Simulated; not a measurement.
## Single-point calculation, with input and output: Zr18HS36 (part 3 of 3)

The same run, continued: Zr18HS36 (defect cell, 55 atoms in the cell); DFT PBE, scalar-relativistic, plane waves, PAW, spin-polarised; cutoff 420 eV, 3×3×1 k-mesh, Gaussian smearing of 0.05 eV, collinear spins. The structure derives from a Materials Project entry.

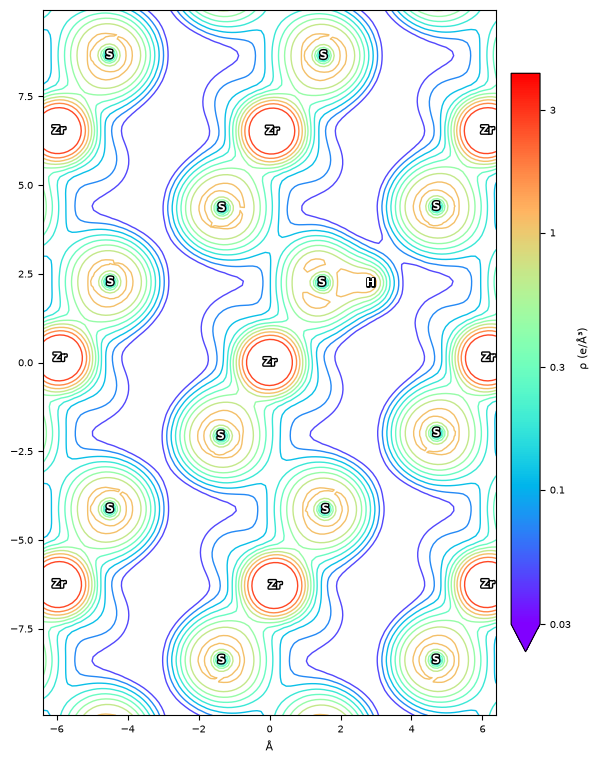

*Valence pseudo-density on the (110) plane of the calculation cell.*

The section cuts through Zr, S and H sites. S–H (1.36 Å): ρ at the midpoint is about 1.4 e/Å³. Zr–S (2.49 Å): the density is about 0.51 e/Å³ at the midpoint. Zr–S (2.57 Å): ρ is about 0.43 e/Å³ halfway. Zr–S (2.57 Å): ρ at the midpoint is about 0.43 e/Å³. Zr–S (2.69 Å): ρ is about 0.33 e/Å³ halfway. Away from the nuclei the density in this plane falls to 0.008 e/Å³ at its lowest. The plotted fields are those of the smooth pseudo-waves, so they aren't physical inside the PAW spheres.

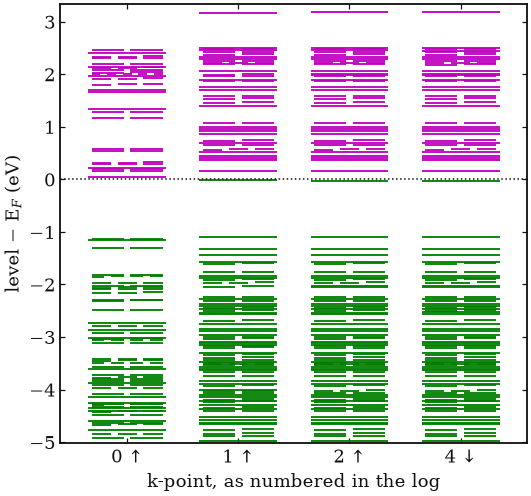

*Kohn–Sham levels near the Fermi level (dotted) at the few k-points that the log prints; levels within 0.02 eV of each other stand side by side.*

The system is metallic on the full mesh.

Run time: the run behind this (55 atoms in its input) took 6.9 min of wall time on 8 threads of Arm Neoverse N1, with a peak memory of 12 GiB. The command was `dft run input.yaml --threads 8 --pin off --max-ram 16384MiB --backend cpu --events-out ev --progress --plain --runs-dir out`. The host was shared, so the time is rough. The program was a development build.
